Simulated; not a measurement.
A series of calculations on Sn

### Relaxation

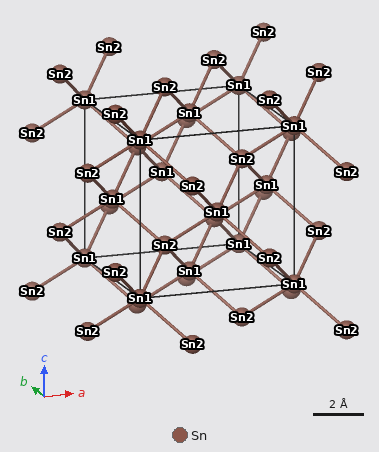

This is the input geometry for a relaxation of solid Sn (set up in Fd-3m). Style: ball-and-stick. Shown: the conventional cell (4 times the calculation's cell), slightly off an axis. Lengths and directions refer to the drawn axes.

These are results of DFT PBEsol, scalar-relativistic, plane waves, PAW, not measurements.

Input file:
```yaml
crystal:
  lattice:
    - [0.0, 3.284986997, 3.284986997]
    - [3.284986997, 0.0, 3.284986997]
    - [3.284986997, 3.284986997, 0.0]
  atoms:
    - { symbol: Sn, position: [0.0, 0.0, 0.0] }
    - { symbol: Sn, position: [0.25, 0.25, 0.25] }
basis:
  ecutwfc: 420
kpoints:
  mp_grid: { grid: [12, 12, 12] }
hamiltonian:
  xc: pbesol
scf:
  occupations: { method: gaussian, width: 0.1 }
output:
  forces: true
  stress: true
  eigenvalues: true
  write_density: true
  write_potential: true
  elf: true
  volumetric_format: npy
relax:
  adjacent_minimum: "off"
  f_tol: 0.005
  max_steps: 80
  cell: { stress_tol: 0.05 }
```

Command:
```bash
dft run input.yaml --threads 1 --pin off --max-ram 2560MiB --backend cpu --events-out ev --progress --plain --runs-dir out
```

Where does the relaxation end?

Answer. The energy falls by 0.8 meV per atom in 2 accepted moves (3 points after the start). All forces vanish by symmetry, so only the cell relaxes. Pressure: −0.54 GPa at the start and −0.01 GPa at the end. At 1 point the geometry stayed and the basis and grid were re-selected for the new cell (energy shift of 0.1 meV per atom at most each time). The atoms keep their places relative to the cell (all moves are under 0.005 Å). The drawn cell changes as follows: a = b = c 6.570 → 6.541 Å (−0.4 %); the volume changes by −1.3 %. Some distances before and after: Sn1–Sn2 2.845 → 2.832 Å. The space group stays Fd-3m (No. 227).

History of the run:

| step | E − E(0), meV/atom | pressure, GPa | volume, Å³/atom | note |
| --- | --- | --- | --- | --- |
| 0 | 0.00 | -0.54 | 35.449 |  |
| 1 | -0.76 | 0.25 | 34.761 |  |
| 2 | -0.89 | -0.01 | 34.977 |  |
| 3 | -0.82 | -0.01 | 34.977 | same geometry, new basis |

### A change

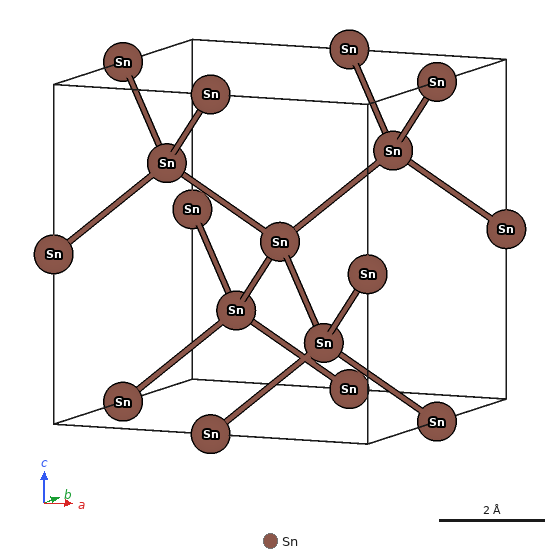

Reference structure: a crystal of Sn (set up in Fd-3m). Style: ball-and-stick. Shown: the conventional cell (2 times the calculation's cell), slightly off an axis. Lengths and directions refer to the drawn axes.

Theory: DFT PBEsol, scalar-relativistic, plane waves, PAW. (plane-wave cutoff 420 eV; k-point mesh 12 × 12 × 8; occupations gaussian; smearing width 0.1 eV; no spin polarisation)

Now this is done to it. Equal strain along all axes, −2.0 %, is applied. Symmetry leaves the atoms no freedom, so this is a single point.

The input:
```yaml
crystal:
  lattice:
    - [3.2049446693, 3.2049446693, 0.0]
    - [-3.2049446693, 3.2049446693, 0.0]
    - [0.0, 0.0, 6.4098893387]
  atoms:
    - { symbol: Sn, position: [0.0, 0.0, 0.5] }
    - { symbol: Sn, position: [0.0, 0.5, 0.25] }
    - { symbol: Sn, position: [0.5, 0.5, 0.0] }
    - { symbol: Sn, position: [0.5, 0.0, 0.75] }
basis:
  ecutwfc: 420
kpoints:
  mp_grid: { grid: [12, 12, 8] }
hamiltonian:
  xc: pbesol
scf:
  occupations: { method: gaussian, width: 0.1 }
output:
  forces: true
  stress: true
  eigenvalues: true
  write_density: true
  write_potential: true
  elf: true
  volumetric_format: npy
```

Launched with:
```bash
dft run input.yaml --threads 1 --pin off --max-ram 2560MiB --backend cpu --events-out ev --progress --plain --runs-dir out
```

Question: Predict the response.

Answer: Among the bonded contacts that change: Sn–Sn 2.832 → 2.776 Å. The space group stays Fd-3m (No. 227). Energy change: +17.2 meV per atom. The pressure goes from 0.0 to 2.9 GPa. All forces vanish by symmetry.

The changed structure in the same view:

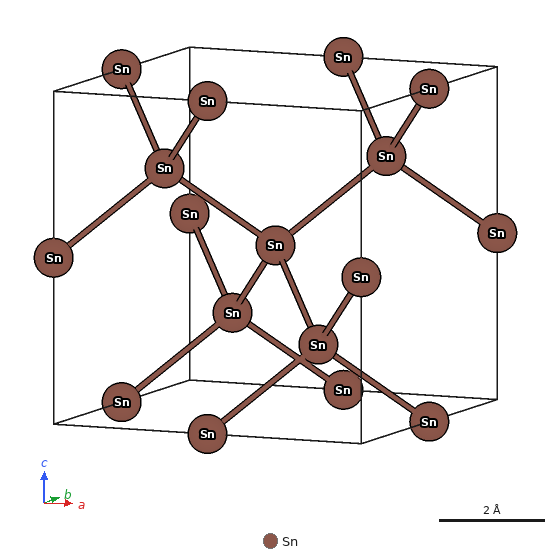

### Series

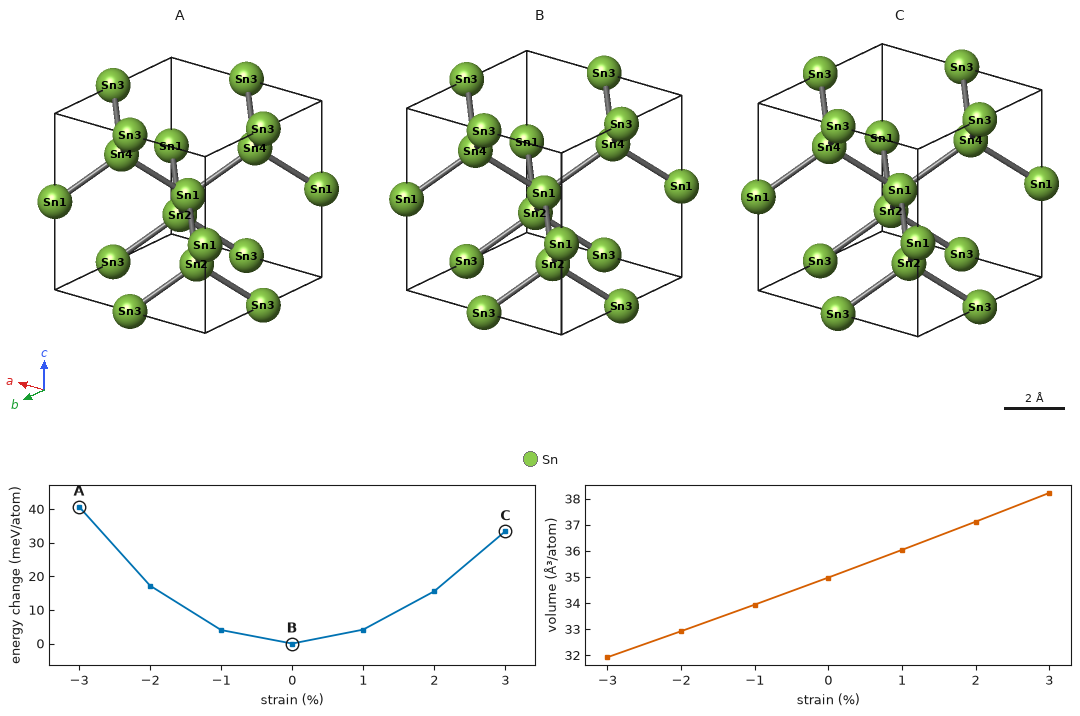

Members of a series of calculations on solid Sn (set up in Fd-3m), marked on the first curve. The picture is a ball-and-stick view of the conventional cell (2 times the calculation's cell), seen from a free direction. Lengths and directions refer to the drawn axes.

Theory: DFT PBEsol, scalar-relativistic, plane waves, PAW. Settings: plane-wave cutoff 420 eV; k-point mesh 12 × 12 × 8; occupations gaussian; smearing width 0.1 eV; no spin polarisation.

Q: Which kind of strain is it, and how does the structure respond?

A: Equal strain along all axes, cell held, atoms relaxed. A (strain −3.0 %): energy change 40.7 meV/atom, volume 31.92 Å³ per atom. B (strain 0.0 %): energy change 0.0 meV/atom, volume 34.98 Å³ per atom. C (strain 3.0 %): energy change 33.4 meV/atom, volume 38.22 Å³ per atom. The rest compares A with C. Cell: a = b = c 6.344 → 6.737 Å (+6.2 %). Volume +19.7 %. Near-neighbour distances before and after: Sn–Sn 2.747 → 2.917 Å.

Wall-clock times, where recorded: PBEsol cell relaxation (2 atoms), 7.8 s on one thread of AMD EPYC 9R45 (Zen 5); PBEsol single point (7 runs, 4 atoms), 31 to 48 s each on one thread of Arm Neoverse V1. The times give a sense of scale, and aren't a controlled comparison. The hosts were shared, and the program was a development build.
